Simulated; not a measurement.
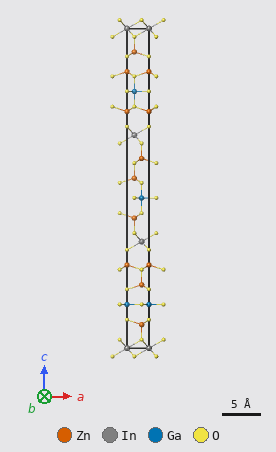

Solid Zn₃InGaO₆ (set up in R3m), before the relaxation. The picture is a ball-and-stick view of the conventional cell (3 times the calculation's cell), seen along the b axis. Lengths and directions refer to the drawn axes.

Computed with an electronic-structure code, DFT r2SCAN, scalar-relativistic, plane waves, PAW.

The input:
```yaml
crystal:
  lattice:
    - [1.6684887915, 0.9633024529, 14.0415186063]
    - [-1.6684887915, 0.9633024529, 14.0415186063]
    - [0.0, -1.9266049058, 14.0415186063]
  atoms:
    - { symbol: Zn, position: [0.26097, 0.26097, 0.26097] }
    - { symbol: Zn, position: [0.741115, 0.741115, 0.741115] }
    - { symbol: Zn, position: [0.865727, 0.865727, 0.865727] }
    - { symbol: In, position: [0.000896, 0.000896, 0.000896] }
    - { symbol: Ga, position: [0.137173, 0.137173, 0.137173] }
    - { symbol: O, position: [0.913205, 0.913205, 0.913205] }
    - { symbol: O, position: [0.089752, 0.089752, 0.089752] }
    - { symbol: O, position: [0.184721, 0.184721, 0.184721] }
    - { symbol: O, position: [0.804268, 0.804268, 0.804268] }
    - { symbol: O, position: [0.693896, 0.693896, 0.693896] }
    - { symbol: O, position: [0.308279, 0.308279, 0.308279] }
basis:
  ecutwfc: 500
kpoints:
  mp_grid: { grid: [12, 12, 12] }
hamiltonian:
  xc: r2scan
scf:
  occupations: { method: gaussian, width: 0.02 }
output:
  forces: true
  stress: true
  eigenvalues: true
relax:
  adjacent_minimum: "off"
  f_tol: 0.005
  max_steps: 80
  cell: { stress_tol: 0.05 }
```

Run as
```bash
dft run input.yaml --threads 2 --pin off --max-ram 5120MiB --backend cpu --events-out ev --progress --plain --runs-dir out
```

What does the optimiser find from here?

The energy falls by 0.149 eV per cell of the calculation in 5 accepted moves (6 points after the start). Largest force component: 0.14 eV/Å at the start, 0.0034 eV/Å at the end. Pressure: −7.21 GPa at the start and 0.01 GPa at the end. At 1 point the geometry stayed and the basis and grid were re-selected for the new cell (energy shift of 3.9 meV per cell of the calculation at most each time). The largest move relative to the cell is that of O9, 0.021 Å along −c. By element the largest moves are O 0.021 Å, In 0.014 Å, Ga 0.012 Å, Zn 0.011 Å. The drawn cell changes as follows: a = b 3.337 → 3.288 Å (−1.5 %), c 42.125 → 41.392 Å (−1.7 %); the volume changes by −4.6 %. Some distances before and after: Zn2–O7 2.032 → 1.994 Å, Zn2–O10 1.989 → 1.953 Å, Ga5–O7 1.998 → 1.962 Å, In4–O10 2.223 → 2.188 Å. The space group stays R3m (No. 160).

After the run, drawn alike:

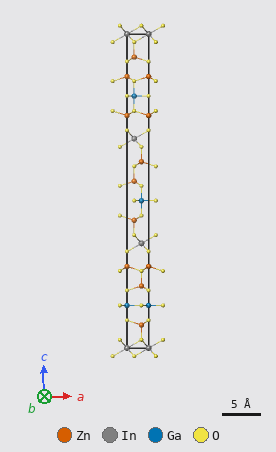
